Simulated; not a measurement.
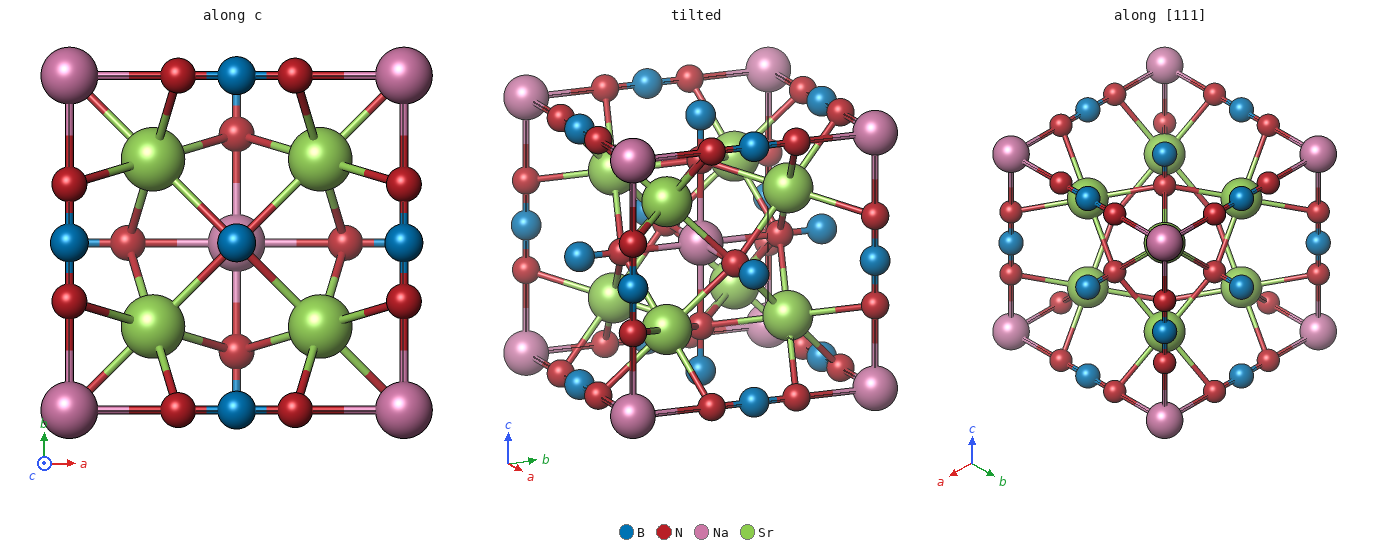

Ball-and-stick drawing of the structure, looking along the c axis, slightly off an axis and along [111]. Atoms at the boundary of the conventional unit cell (the box) are drawn once for each face, edge or corner they touch.

The composition is NaSr4B3N6.

What is the coordination of B?

Answer. Each B has two N in a linear arrangement.

What is the coordination of Na?

Answer. Each Na has six N in an octahedral arrangement.

How do the bonded atoms link up through the crystal?

Answer. With all bonds counted the structure is a three-dimensional framework. Leaving out the bonds to Na and Sr, what remains is separate BN2 groups.

Note that this is a structure as deposited in the Crystallography Open Database, scaled to 99.0 % of the listed volume, and that it hasn't been relaxed. A calculation with the program used it as input.

At this level of theory the cell isn't at rest (force components up to 1.6 eV/Å), so its distances can differ from those at equilibrium, the more so the softer the solid.

Run time: the run behind this (14 atoms in its input) took 2.3 min of wall time on one thread (processor not recorded). Command: `dft run input.yaml --threads 1 --pin off --max-ram 2560MiB --backend cpu --events-out ev --progress --plain --runs-dir out`. The program was a development build.
